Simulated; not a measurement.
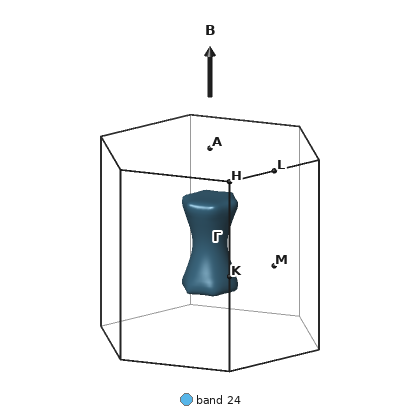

A band of LaCu$_{2}$ (space group P6/mmm, No. 191) with a closed pocket at the Fermi level (other bands may have more); the arrow B points along [001]. One band is drawn. The brighter face of a sheet looks towards empty states. Conventional cell: a = 4.35 Å, b = 4.35 Å, c = 3.82 Å, α = 90.00°, β = 90.00°, γ = 120.00°.

Computed with DFT LDA, scalar-relativistic, plane waves, PAW; levels and slopes on a dense k mesh at the converged density. No spin polarisation. The levels come from a k mesh of 30×30×24 points. The geometry was not relaxed (residual pressure −6 GPa).

### Estimate the largest cross-section normal to [001], and the quantum-oscillation frequency for a field along [001], of the pocket of band 24 at Γ.

The hole pocket of band 24 at Γ: about 0.16 Å⁻², so F = ħA/2πe ≈ 1.7 kT; it holds 0.045 holes per cell.

Spin-orbit coupling is left out; with La it can split, shift or remove sheets. Necks and pockets thinner than about two mesh steps aren't resolved, so separate pockets may in truth be joined.

Cost: the run behind this (3 atoms in its input) took 1.9 min of wall time on one thread of Arm Neoverse V1, with a peak memory of 1.2 GiB. The command was `dft run input.yaml --threads 1 --pin off --max-ram 3072MiB --backend cpu --events-out ev --progress --plain --runs-dir out`. The host was shared with other jobs. The program was a development build.
